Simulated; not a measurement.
Consider NaNiO₂.

The calculation's input:

```
crystal:
  lattice:
    - [5.3087, 0.0, 0.0]
    - [0.0, 2.8413, 0.0]
    - [-1.9450532801, 0.0, 5.2161534427]
  atoms:
    - { symbol: Na, position: [0.5, 0.0, 0.5] }
    - { symbol: Na, position: [0.0, 0.5, 0.5] }
    - { symbol: Ni, position: [0.0, 0.0, 0.0], spin: 1.0 }
    - { symbol: Ni, position: [0.5, 0.5, 0.0], spin: -1.0 }
    - { symbol: O, position: [0.287215906, 0.0, 0.810699371] }
    - { symbol: O, position: [0.787215906, 0.5, 0.810699371] }
    - { symbol: O, position: [0.712784094, 0.0, 0.189300629] }
    - { symbol: O, position: [0.212784094, 0.5, 0.189300629] }
magnetization:
  spin_polarized: true
scf:
  occupations: { method: gaussian, width: 0.02 }
  convergence: { dr2_threshold: 1.0e-10 }
output:
  forces: true
  stress: true
  populations: true
  write_density: true
  write_potential: true
  elf: true
  volumetric_format: npy
hamiltonian:
  xc: lda
kpoints:
  mp_grid: { grid: [7, 12, 6] }
```

Launched as:

```sh
dft run input.yaml --threads 2 --pin off --max-ram 6144MiB --backend cpu --events-out ev --progress --plain --runs-dir out
```

Below, planes, directions and counts refer to the cell of the magnetic structure (a = 5.31 Å, b = 2.84 Å, c = 5.57 Å, α = 90.00°, β = 110.45°, γ = 90.00°).

Space group C2/m; computed pressure about −6 GPa in this cell; the SCF solution may not be the lowest one; the program warned that another magnetic order may lie lower; spin-polarised.

Level of theory: DFT LDA, scalar-relativistic, plane waves, PAW.

What will maps of the valence pseudo-density, electron localisation function and spin density show?

Ni–O (1.89 Å): the density is about 0.77 e/Å³ at the midpoint; the ELF peaks at about 0.80 in the valence shell of O, 0.6 Å from its nucleus, and is about 0.25 at the midpoint (no shared electron pair shows on this line).
Na–O (2.34 Å): ρ is about 0.17 e/Å³ halfway; the ELF peaks at about 0.85 in the valence shell of O, 0.6 Å from its nucleus, and is about 0.10 at the midpoint; no shared electron pair shows on this line.
The spin density sits on Ni: +0.6 μB and −0.6 μB in one cell of 8 atoms, with smaller moments on O (±0.10 μB): antiferromagnetic in this solution, which needn't be the ground state, with nearest magnetic neighbours parallel and the sign changing further off. The cell of the calculation (8 atoms) carries 0.0 μB of net spin moment.

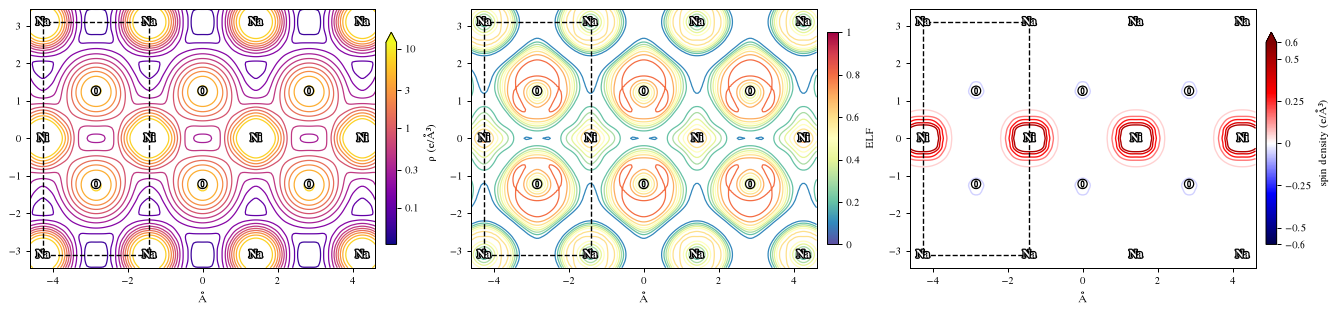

Computed valence pseudo-density, electron localisation function and spin density on the (101̄) plane of the cell of the magnetic structure, in this order. 

The LDA single point behind this (8 atoms in its input) took 37 s (wall time) on 2 threads of Intel Xeon Platinum 8488C (Sapphire Rapids), with a peak memory of 0.94 GiB. The host was shared with other jobs. The program was a development build.
